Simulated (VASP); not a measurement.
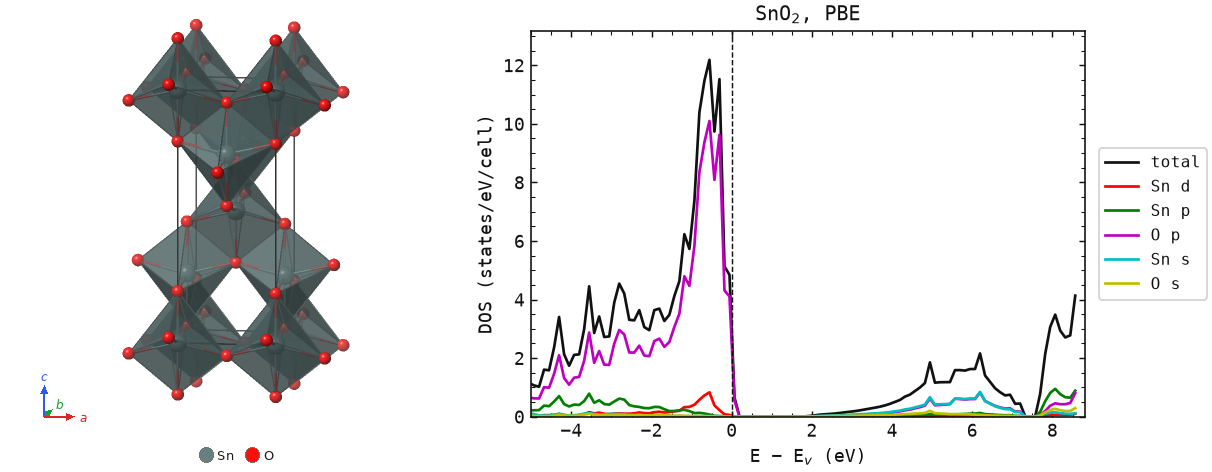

Density of states, beside the structure. Energies are counted from the top of the valence band. The partial curves are projected inside the PAW spheres; the rest of the total lies in parts that aren't drawn and between the spheres.

System: SnO₂, space group I4_1/amd, 6 atoms in the primitive cell.

```cif
data_structure
_symmetry_space_group_name_H-M 'I4_1/amd:1'
_symmetry_Int_Tables_number 141
_cell_length_a 4.0001
_cell_length_b 4.0001
_cell_length_c 10.2474
_cell_angle_alpha 90.000
_cell_angle_beta 90.000
_cell_angle_gamma 90.000
_cell_volume 163.97
loop_
_atom_site_label
_atom_site_type_symbol
_atom_site_symmetry_multiplicity
_atom_site_Wyckoff_symbol
_atom_site_fract_x
_atom_site_fract_y
_atom_site_fract_z
_atom_site_occupancy
Sn1 Sn 4 a 0.00000 0.00000 0.00000 1
O1 O 8 e 0.00000 0.50000 0.04652 1
```

Computed with VASP: PBE with D3(BJ) dispersion, VASP PAW PBE potentials, release 64 (Sn_d, O_s), no spin polarisation, no spin-orbit coupling, 9×9×9 k mesh in the self-consistent step, 400 eV cutoff.

Question: Is there a gap at the Fermi level, and how wide?

Answer: There is a gap; over the k points computed it is 1.62 eV.

Question: Where is the tallest peak in the window, and which states make it?

Answer: The tallest peak in the window is at −0.6 eV; by projected weight it is O p almost alone (inside the spheres).

Question: Which states form the top of the valence band?

Answer: By projected weight, the top eV of the valence band is O p almost alone (inside the spheres).

The density of states comes from the program's own step for it, whose mesh and broadening can differ from those of the self-consistent step. An odd mesh through Γ misses points on the zone boundary, where band edges often lie. LDA, GGA and most meta-GGA functionals understate gaps. The cell is at 4 GPa in this functional. The usual form of SnO2 is rutile.

Time and hardware: the VASP run behind this (6 atoms in its input) took 2.5 min on one MPI rank of Intel Xeon 6975P-C (Granite Rapids). The host was shared with other jobs.
